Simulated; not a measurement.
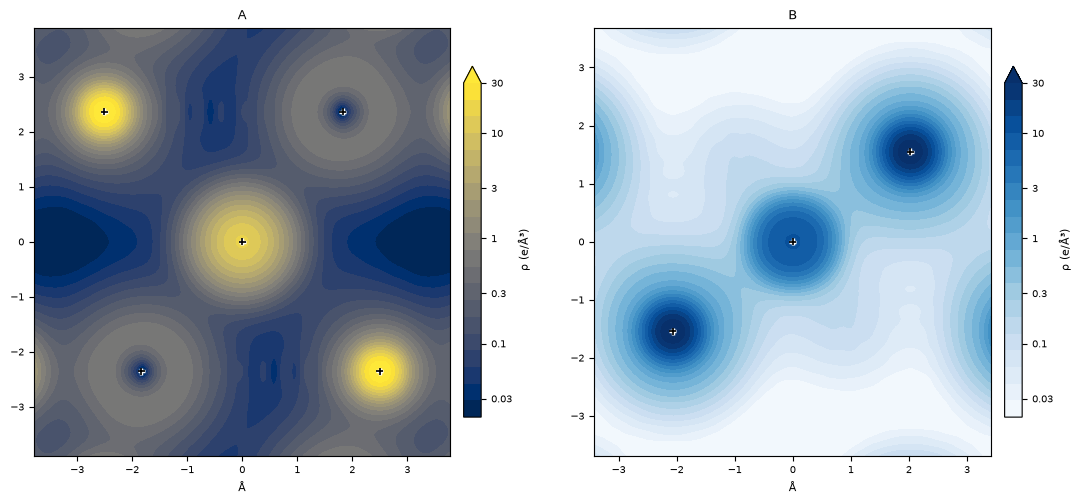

The valence charge density (pseudo) of 2 systems, each on a plane through atoms (crosses mark nuclei in the plane).

Level of theory: DFT PBE, spin-orbit coupling, plane waves, PAW.

System 1: EuZn$_{2}$P$_{2}$, the (110) plane of the calculation cell. Space group P-3m1; a cell that goes back to a database of computed crystals (as listed there, or changed since), not necessarily the ambient phase; started from the EuZn2P2 prototype, which need not be the ambient phase; no Hubbard U on the f states.

```xyz
5
Lattice="4.0863 0.0000 0.0000 -2.0431 3.5388 0.0000 0.0000 0.0000 6.8634" Properties=species:S:1:pos:R:3 pbc="T T T"
Eu    0.0000    0.0000    0.0000
P     2.0431    1.1796    5.0330
P     0.0000    2.3592    1.8303
Zn    2.0431    1.1796    2.5030
Zn    0.0000    2.3592    4.3604
```

System 2: TiSe$_{2}$, the (010) plane of the conventional cell. Space group Cm; started from the CdI2 prototype; changed on purpose from its base cell (atom 1 (Ti) moved 0.02 A along y).

```
Ti Se
1.0
     0.00000    6.13689    0.00000
    -3.54314    0.00000    0.00000
     0.00000    0.00000    6.67021
Ti Se
2 4
Cartesian
  0.0000 0.0200 0.0000
  -1.7716 3.0885 0.0000
  0.0000 2.0456 1.5466
  -1.7716 5.1141 1.5466
  -1.7716 1.0228 5.1237
  0.0000 4.0913 5.1237
```

**Which map belongs to which system?**

Panel A is system 1, EuZn$_{2}$P$_{2}$: the plane holds Eu, P and Zn. Eu–P (2.99 Å): ρ is about 0.2 e/Å³ halfway. Panel B is system 2, TiSe$_{2}$: the plane holds Ti and Se. Ti–Se (2.55 Å): the density is about 0.43 e/Å³ at the midpoint.

Of two timed runs behind this (PBE single point with spin-orbit coupling; inputs of 3 to 5 atoms), the shorter took 64 s of wall time and the longer 2 min, on 4 threads of AMD EPYC 7R43 (Zen 3). Launch command: `dft run input.yaml --threads 4 --pin off --max-ram 7168MiB --backend cpu --events-out ev --progress --plain --runs-dir out`. The hosts were shared with other jobs. The program was a development build.
